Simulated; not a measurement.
Start from this file.

```yaml
crystal:
  lattice:
    - [4.73907, 0.00000, 0.00000]
    - [-2.36954, 4.10416, 0.00000]
    - [0.00000, 0.00000, 4.06333]
  atoms:
    - { symbol: Ba, position: [0.00000, 0.00000, 0.00000] }
    - { symbol: Au, position: [0.33333, 0.66667, 0.50000] }
    - { symbol: Au, position: [0.66667, 0.33333, 0.50000] }
```

What crystal do these data define?

Answer. The solid is BaAu$_{2}$. The symmetry is that of P6/mmm (No. 191), on a primitive hexagonal lattice. The structure is of the kind named AlB₂ type. Atoms per cell: 3 (1 Ba, 2 Au). Each Ba has twelve Au at 3.41 Å. Au is linked to six Ba and three Au (3.41 Å to Ba, 2.74 Å to Au). The bonds build a three-dimensional framework.

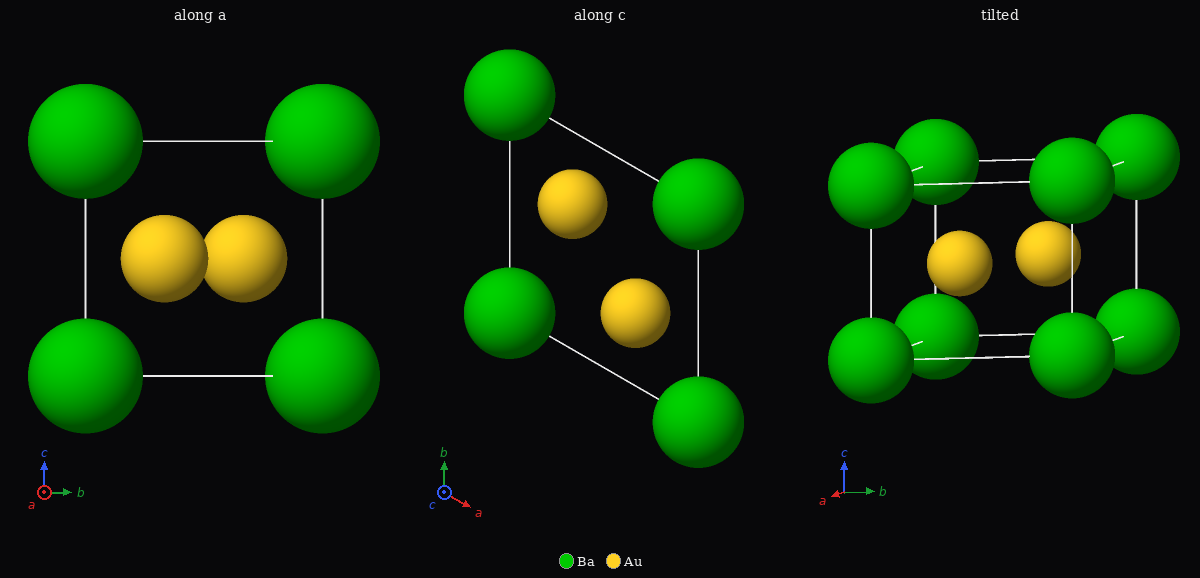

The figure gives a spheres-only picture of the atoms, viewed along the a axis, along the c axis and slightly off an axis. The frame is the conventional unit cell; atoms at its boundary are shown with their periodic copies. Colours: barium green, gold yellow.

The model was built from a structure as deposited in the Crystallography Open Database. The cell was then strained or its atoms displaced on purpose. It was run through an electronic-structure code as a DFT input.

The run behind this (3 atoms in its input) needed 18 s on one thread of Intel Xeon Platinum 8488C (Sapphire Rapids), with a peak memory of 0.82 GiB. Command: `dft run input.yaml --threads 1 --pin off --max-ram 4096MiB --backend cpu --events-out ev --progress --plain --runs-dir out`. The host was shared, so the time is rough. The program was a development build.
